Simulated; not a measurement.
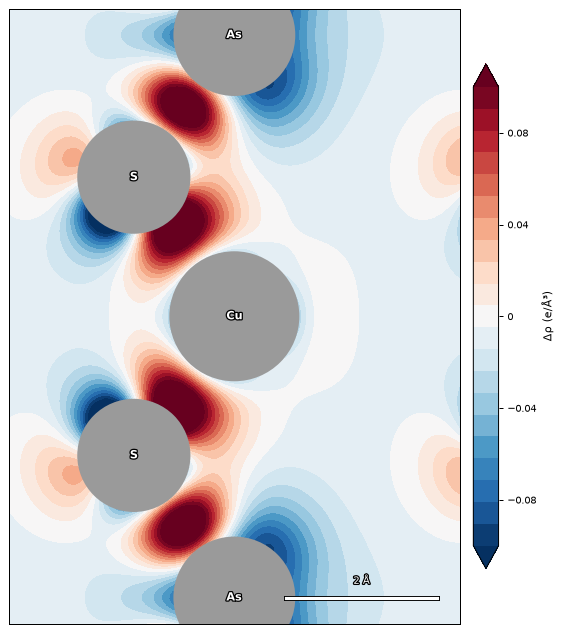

Figure. Cu3AsS4. Density of the crystal less the sum of free-atom densities: a map on the (011) plane of the conventional cell, with grey discs over the atomic cores. Cores are masked to 0.9 Å (Cu), 0.8 Å (As) and 0.7 Å (S).

Space group P-43m. The cell comes from a database of computed structures, not from a measurement.

These are results of DFT r2SCAN, scalar-relativistic, plane waves, PAW, not measurements.

The plotted fields are those of the smooth pseudo-waves, so they aren't physical inside the PAW spheres.

Input

```
crystal:
  lattice:
    - [5.25920823, 0.0, 0.0]
    - [0.0, 5.25920823, 0.0]
    - [0.0, 0.0, 5.25920823]
  atoms:
    - { symbol: Cu, position: [0.0, 0.5, 0.5] }
    - { symbol: Cu, position: [0.5, 0.5, 0.0] }
    - { symbol: Cu, position: [0.5, 0.0, 0.5] }
    - { symbol: As, position: [0.0, 0.0, 0.0] }
    - { symbol: S, position: [0.25267768, 0.74732232, 0.74732232] }
    - { symbol: S, position: [0.74732232, 0.74732232, 0.25267768] }
    - { symbol: S, position: [0.74732232, 0.25267768, 0.74732232] }
    - { symbol: S, position: [0.25267768, 0.25267768, 0.25267768] }
basis:
  ecutwfc: 500
  fft_grid_basis: typed
kpoints:
  mp_grid: { grid: [6, 6, 6] }
hamiltonian:
  xc: r2scan
  pseudopotentials: { kind: paw }
scf:
  occupations: { method: gaussian, width: 0.05 }
output:
  forces: true
  stress: true
  eigenvalues: true
  bader: true
  write_density: true
  volumetric_format: npy
  elf: true
```

Run with:

```sh
dft run input.yaml --threads 2 --pin off --max-ram 4096MiB --backend cpu --events-out ev --progress --plain --runs-dir out
```

The picture shows the conventional cell (a = 5.26 Å, b = 5.26 Å, c = 5.26 Å, α = 90.00°, β = 90.00°, γ = 90.00°).

Question: What does the deformation density say about the bonding?

Answer: Cu–S (2.27 Å): Δρ is +0.1 e/Å³ at the midpoint. As–S (2.30 Å): Δρ is +0.14 e/Å³ at the midpoint, where it peaks: a build-up of bond charge. Over the whole cell, outside the masked cores, the largest gain lies at the edge of the masked core of S, and the largest loss lies there too, in other directions. The rearranged charge, half the integral of |Δρ|, is about 0.21 e an atom. Bader charges: Cu +0.57, As +0.95 and S −0.67 e.

Run time: 100 s on 2 threads of Arm Neoverse N1, with other jobs on the host, peak memory 0.67 GiB.
